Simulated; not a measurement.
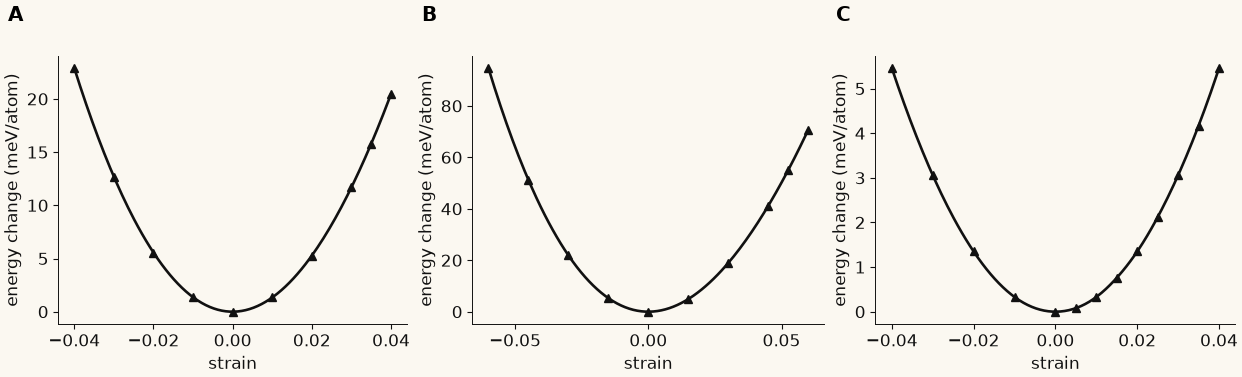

Each panel shows the energy change against strain for one of these solids: C, R-3m (No. 166), 5.6 Å³/atom, strain pattern [0, 0, 1, 0, 0, 0]; HfO₂, Fm-3m (No. 225), 10.8 Å³/atom, strain pattern [0, 0, 0, 1, 0, 0]; SiO₂, P4_2/mnm (No. 136), 7.8 Å³/atom, strain pattern [0, 1, 0, 0, 0, 0].

How it was computed, with an electronic-structure code: homogeneous strain of a crystal along one Voigt pattern with engineering shear, fractional coordinates fixed, by plane-wave density functional theory with PAW datasets, free energies less that of the undisturbed cell, pressure positive in compression; scalar-relativistic. Level: r2SCAN, no spin polarisation.

Match the panels to the solids.

Answer. A is SiO₂ (energy change from 0.00 meV/atom to 22.90 meV/atom); B is C (energy change from 0.00 meV/atom to 94.70 meV/atom); C is HfO₂ (energy change from 0.00 meV/atom to 5.46 meV/atom).

Time and hardware: 29 of the runs behind this (r2SCAN single point; inputs of 3 to 10 atoms) needed 4.6 to 19 s of wall time each (median 8.6 s), on 1 to 2 threads of various AMD EPYC and Intel Xeon processors. The hosts were shared, so the times are rough. The program was a development build.
